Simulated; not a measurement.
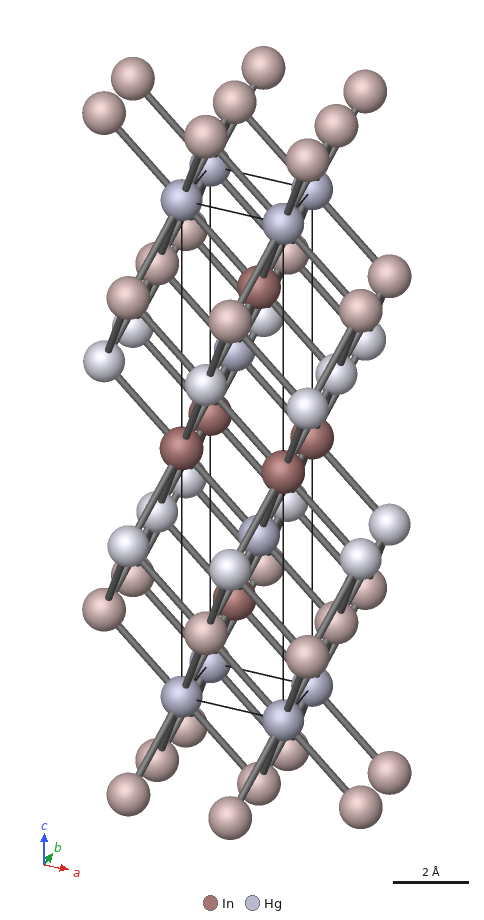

The crystal in a ball-and-stick representation, seen slightly off an axis. The parallelepiped is the conventional unit cell. Outside the box, the atoms bonded to those within are drawn, in fainter colours.

InHg, space group R-3m (No. 166), a = 3.695 Å, b = 3.695 Å, c = 13.835 Å, α = 90.00°, β = 90.00°, γ = 120.00°. It goes back to a structure as deposited in the Crystallography Open Database. Earlier steps of the study may have refined or changed the cell and positions. An electronic-structure calculation with the program was run on it.

This one geometry was computed with an electronic-structure code (DFT, plane waves, PAW) at four levels of theory: PBE with spin-orbit coupling, PBE, r2SCAN and PBEsol.

Q: Which level gives the highest pressure at this volume, and what does that say about its equilibrium volume?

A: Highest: PBE (0.0 GPa), which points to the largest equilibrium volume. Lowest, with the smallest volume: PBEsol (-3.3 GPa). Levels within 0.5 GPa of each other can't be told apart.

Q: How does the band gap change with the level of theory?

A: All levels give a metal.

Q: Collect the results in a table.

A:
| level | cutoff (eV) | k-mesh of the run's cell | gap (eV) | pressure (GPa) |
| --- | --- | --- | --- | --- |
| PBE with spin-orbit coupling | 420 | 12×12×12 | metal | -0.6 |
| PBE | 420 | 12×12×12 | metal | 0.0 |
| r2SCAN | 500 | 12×12×12 | metal | -1.9 |
| PBEsol | 420 | 12×12×12 | metal | -3.3 |

Gaps are taken on the k-mesh, the band path or extra points of each run.

Wall-clock times with 2 atoms in the input: PBE single point, 35 s; PBEsol single point, 36 s; r2SCAN single point, 70 s; PBE single point with spin-orbit coupling, 94 s. They ran on one thread of Arm Neoverse V2. Launch command: `dft run input.yaml --threads 1 --pin off --max-ram 2560MiB --backend cpu --events-out ev --progress --plain --runs-dir out`. This isn't a like-for-like benchmark. The hosts were shared, and the program was a development build.
